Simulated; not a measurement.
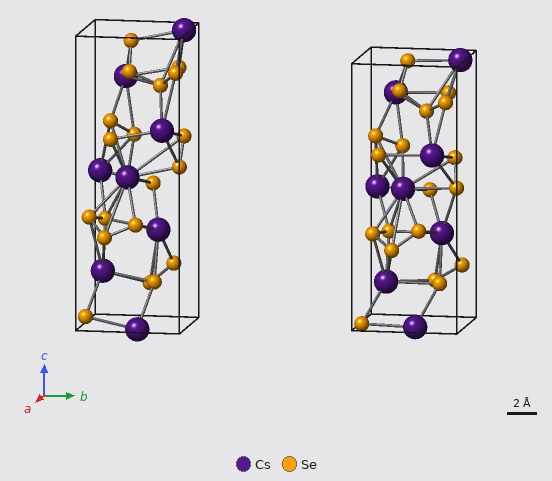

Two geometries of solid Cs$_{2}$Se$_{5}$ (built on the database_19 type), drawn at one scale. One is the start of a relaxation, the other its converged end. A ball-and-stick model of the cell of the calculation, seen slightly off an axis.

Level of theory: DFT PBE, scalar-relativistic, plane waves, PAW. (plane-wave cutoff 420 eV; k-point mesh 4 × 4 × 2; occupations gaussian; smearing width 0.02 eV; no spin polarisation; cell and atoms relaxed; force threshold 0.01 eV/Å; at most 80 steps)

**Which geometry has the lower energy?**

The left one is the relaxed one. Case: structure listed in a database for this formula (P2_12_12_1, No. 19). The largest moves relative to the cell, 0.83 Å, are those of Se atoms. Largest moves by element: Se 0.83 Å, Cs 0.67 Å. The drawn cell changes as follows: a 7.208 → 7.198 Å (−0.1 %), b 7.549 → 7.443 Å (−1.4 %), c 19.059 → 21.028 Å (+10.3 %); the volume changes by +8.6 %. Among the contacts that change: Cs–Se 3.923 → 5.251 Å, Cs–Se 4.268 → 4.933 Å, Cs–Se 3.860 → 4.163 Å, Cs–Se 3.708 → 3.980 Å. Near contacts open: Cs–Se (3.92 → 5.25 Å). Among the angles between lasting bonds that change: Cs–Se–Se 154.9° → 132.9°, Cs–Se–Se 84.3° → 104.9°, Cs–Se–Cs 173.8° → 154.3°. The space group stays P2_12_12_1 (No. 19). After 14 accepted moves (17 points after the start) the energy has fallen by 8.5 meV per atom. The largest force component goes from 0.24 to 0.0044 eV/Å. Pressure: 0.92 GPa at the start and 0.00 GPa at the end. The line search rejected the trial steps at points 7, 11 of the run, counted from 0. The SCF was repeated once at an unchanged geometry on a basis and grid sized afresh for the cell, which shifted the energy by 0.1 meV per atom at most. Cost: 44 min on 4 threads of Intel(R) Xeon(R) Platinum 8488C (Sapphire Rapids), on a shared host, peak memory 6.4 GiB.
